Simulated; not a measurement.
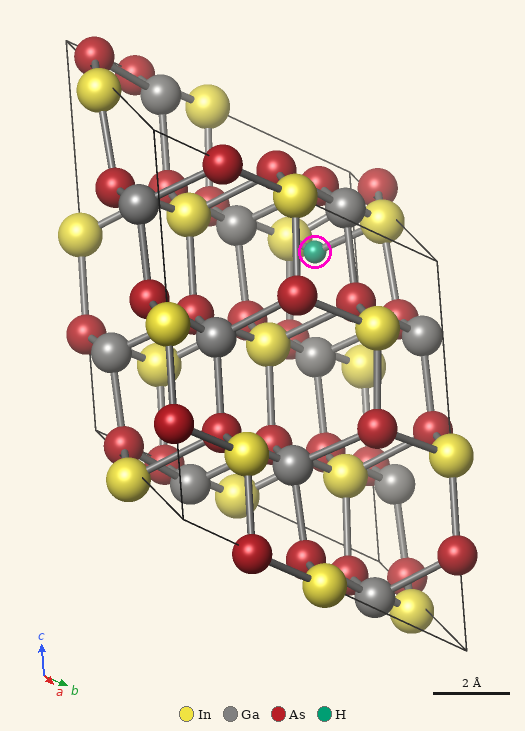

Structure drawing (ball-and-stick), viewed slightly off an axis. The lines enclose the simulation cell; boundary atoms appear with their images.

Pairs joined by sticks: As–Ga up to 3.13 Å, As–In up to 3.34 Å, H–In up to 2.35 Å (cut-off distances).

The composition is In8Ga8As16H.

Question: Describe the environment of the Ga atoms.

Answer: Each Ga has four As in a distorted tetrahedral arrangement at about 2.5 Å.

Question: Name the atom inside the ring and give its neighbours.

Answer: It is the only hydrogen atom in the cell, bonded to two In in a bent arrangement at about 2.1 Å.

Question: Describe the connectivity.

Answer: The bonds build a three-dimensional framework.

Source of the structure: a structure listed in the Materials Project, repeated into a supercell with a point defect put in. The atoms were relaxed in a fixed cell with DFT PBE, scalar-relativistic, plane waves, PAW.

Timing: the PBE relaxation behind this (33 atoms in its input) took 16 min of wall time on 4 threads of Arm Neoverse V1, with a peak memory of 4.8 GiB. The host was shared with other jobs. The program was a development build.
